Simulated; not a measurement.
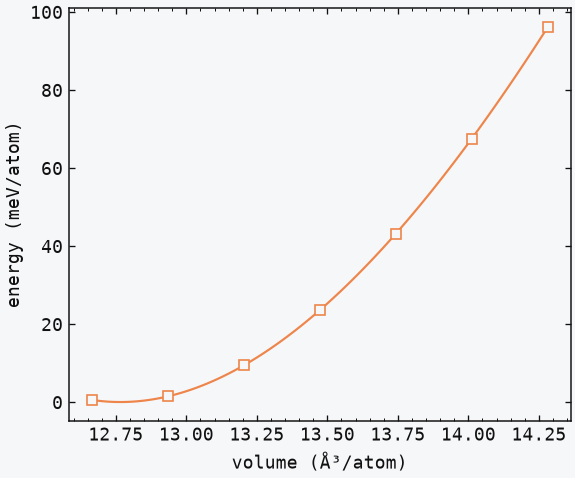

Method: all-electron LAPW DFT, collinear spins; energies at scaled volumes of the given cell, shape and fractions fixed, counted from the fit's minimum, third-order Birch-Murnaghan fit. Level: PBEsol, collinear spin.

k mesh 11×11×11; occupations Fermi–Dirac; smearing width 0.05 eV; potentials all electron LAPW, scalar relativistic; program settings basis error eV/atom 0.001.

Cell as given: a = 4.567 Å, b = 4.567 Å, c = 4.567 Å, α = 34.28°, β = 34.28°, γ = 34.28°; 2 atoms.

**Figure.** Energy against volume for CoPd, space group R-3m (No. 166).

A third-order Birch–Murnaghan fit gives V0 = 12.77 Å³/atom, B0 = 215 GPa and B′ = 5.1. The energy rises from 0.54 meV/atom at volume 12.66 Å³/atom to 96.09 meV/atom at 14.28 Å³/atom.

Note: the atomic fractions, and in a volume scan the shape, are frozen while scaling, which makes layered, chain and framework solids too stiff.

Run time: a run of the PBEsol equation of state behind this (2 atoms in its input) took 14 min (wall time) on 2 threads of AMD EPYC 7R43 (Zen 3). The host was shared, and the program was a development build.
